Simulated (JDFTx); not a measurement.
# A series of single points on CSO

System: CSO (R3m, 3 atoms in the cell).
Method: Kohn-Sham DFT of a periodic cell, PBEsol, PseudoDojo-SR-PBEsol-0.4.1-standard, no spin polarisation (JDFTx 1.7.0 (patched build)).

The 7 runs differ only in the geometry, by an even scaling of the cell at fixed fractional positions. The structure derives from a Materials Project entry.

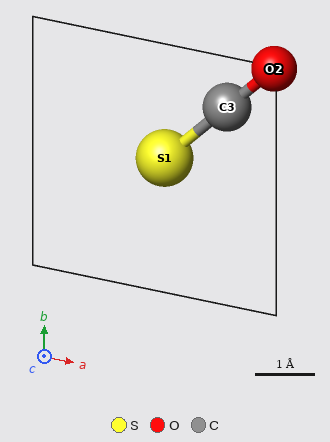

Figure 1. The structure of run 4 (ball-and-stick view of the cell of the calculation, along the c axis; atoms are numbered from 1 in the order of the input). An atom can appear more than once, as a periodic image.

## Input of run 4
```
lattice \
    6.2247371159    -6.2247371159     0.0000000000 \
    3.5938536494     3.5938536494    -7.1877072991 \
    3.8238978106     3.8238978106     3.8238978106
coords-type Lattice
ion S      0.5410040000     0.5410040000     0.5410040000 1
ion O      0.9914930000     0.9914930000     0.9914930000 1
ion C      0.7977030000     0.7977030000     0.7977030000 1

ion-species pseudo/S.upf
ion-species pseudo/O.upf
ion-species pseudo/C.upf
elec-cutoff 42 336
elec-ex-corr gga-PBEsol
kpoint-folding 7 7 7
elec-smearing Fermi 0.0018374661
elec-n-bands 14
electronic-SCF nIterations 100 energyDiffThreshold 1e-09
electronic-minimize nIterations 30 energyDiffThreshold 1e-7
forces-output-coords Cartesian

dump-name run.$VAR
dump End Ecomponents EigStats BandEigs Kpoints Forces Stress
```

Command:
```bash
jdftx -c 1 -i CSO.in -o CSO.out
```

Lattice vectors (Å) and fractional positions of run 4:
```
   3.293989    1.901785    2.023520
  -3.293989    1.901785    2.023520
   0.000000   -3.803571    2.023520
S   0.541004  0.541004  0.541004
O   0.991493  0.991493  0.991493
C   0.797703  0.797703  0.797703
```

Run 3 differs from it as follows:
```diff
-    6.2247371159    -6.2247371159     0.0000000000 \
-    3.5938536494     3.5938536494    -7.1877072991 \
-    3.8238978106     3.8238978106     3.8238978106
+    6.1829590980    -6.1829590980     0.0000000000 \
+    3.5697330996     3.5697330996    -7.1394661991 \
+    3.7982332937     3.7982332937     3.7982332937
```

## Results, with one run withheld

```tsv
run	volume per atom (Å³)	free energy per atom, from the lowest run given (meV)	pressure (GPa)	gap on the mesh (eV)
1	23.831	12.75	3.58	5.04
2	24.338	3.89	2.00	5.00
3	24.845	?	?	?
4	25.353	0.00	−0.73	4.90
5	25.860	4.12	−1.90	4.85
6	26.367	11.80	−2.97	4.81
7	26.874	22.68	−3.94	4.76
```

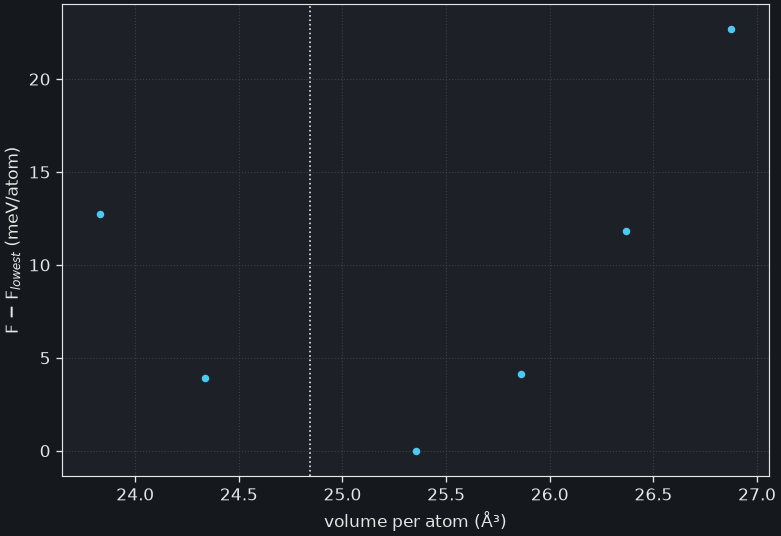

Figure 2. Free energy per atom of the runs given; the dotted line marks run 3.

Estimate the energy of run 3 from the others.

A cubic polynomial in V^(−2/3) (the Birch–Murnaghan form), fitted to the 6 runs given, misses them by under 0.01 meV per atom. With x = V^(−2/3) − 0.11573 Å⁻², it reads F = 0.22228 − 1684.4 x + 8.341e+05 x² − 5.4563e+05 x³ (meV per atom). At run 3 it gives −0.21 meV per atom, and the run itself gives −0.21. The slope of the fit gives a pressure −dF/dV of 0.59 GPa there, and the run prints 0.57 GPa. The fit has its minimum at 25.071 Å³ per atom, where V d²F/dV² gives 64.4 GPa. Cell shape and fractional positions are held, so this is the stiffness under even scaling; the relaxed bulk modulus wasn't computed and can be far lower in a crystal of layers, chains or molecules like this one. The gap on the mesh goes, without turning, from 5.04 eV in run 1 to 4.76 eV in run 7; run 3 has 4.95 eV. These are gaps of this functional on this mesh, which can miss the band edges; they aren't the measured gap.

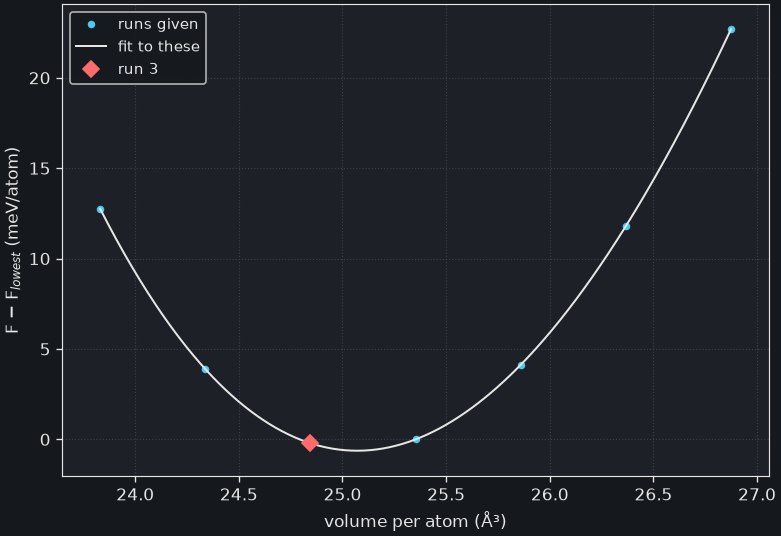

Figure 3. The fit and the withheld run.

## Some lines of the output (run 3)
```
[...]
unit cell volume = 502.997
     Etot =      -31.9277325637419054
        F =      -31.9277325637419054
	HOMO-LUMO gap: +0.181889
	Optical gap  : +0.186919 at state 9 ( [ +0.000000 +0.142857 -0.142857 ] spin 0 )
```

Timing: 7 timed runs behind this (PBEsol equation of state; inputs of 3 atoms) took 3.4 to 4 min of wall time each (median 3.5 min), on one thread of Arm Neoverse V2. The hosts were shared with other jobs.
